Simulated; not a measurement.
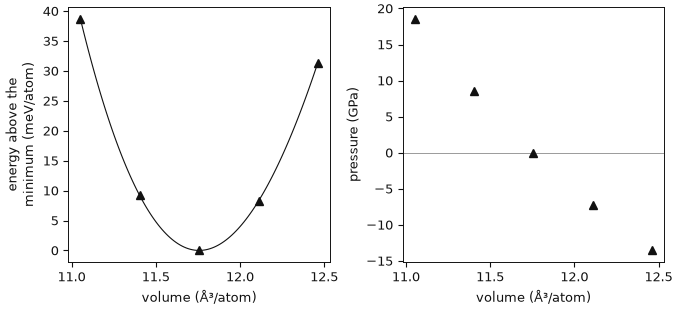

Energy above the minimum and pressure against volume for HfN, space group Fm-3m (No. 225).

A third-order Birch–Murnaghan fit gives V0 = 11.76 Å³/atom, B0 = 263 GPa and B′ = 4.2. The energy above the minimum is 38.7 meV/atom at volume 11.052 Å³/atom and 31.4 meV/atom at 12.463 Å³/atom; the lowest computed point is at volume 11.757 Å³/atom (0.0 meV/atom). The pressure falls from 18.59 GPa at volume 11.052 Å³/atom to −13.55 GPa at 12.463 Å³/atom, and changes sign near 11.76 Å³/atom. The solid is metallic at every point.

Method: third-order Birch-Murnaghan fit to density functional energies at scaled volumes of the given relaxed cell, shape and atoms relaxed at each volume (as far as symmetry leaves them free); energies count from the fitted minimum; plane waves with PAW datasets, Γ-centred k mesh. Level: PBE, no spin polarisation.

```csv
setting,value
wave cutoff,420 eV
k mesh,16×16×16
occupations,Gaussian
smearing width,0.1 eV
```

Cell as given: a = 3.216 Å, b = 3.216 Å, c = 3.216 Å, α = 60.00°, β = 60.00°, γ = 60.00°; 2 atoms.

Keep in mind: no spin polarisation, a magnetic state may lie lower.

Wall times with 2 atoms in the input, where recorded: PBE single point (4 runs), 1.4 to 1.6 s each on one thread of AMD EPYC 9R45 (Zen 5); PBE cell relaxation, 27 s on one thread of Arm Neoverse V2. This isn't a like-for-like benchmark. The hosts were shared, and the program was a development build.
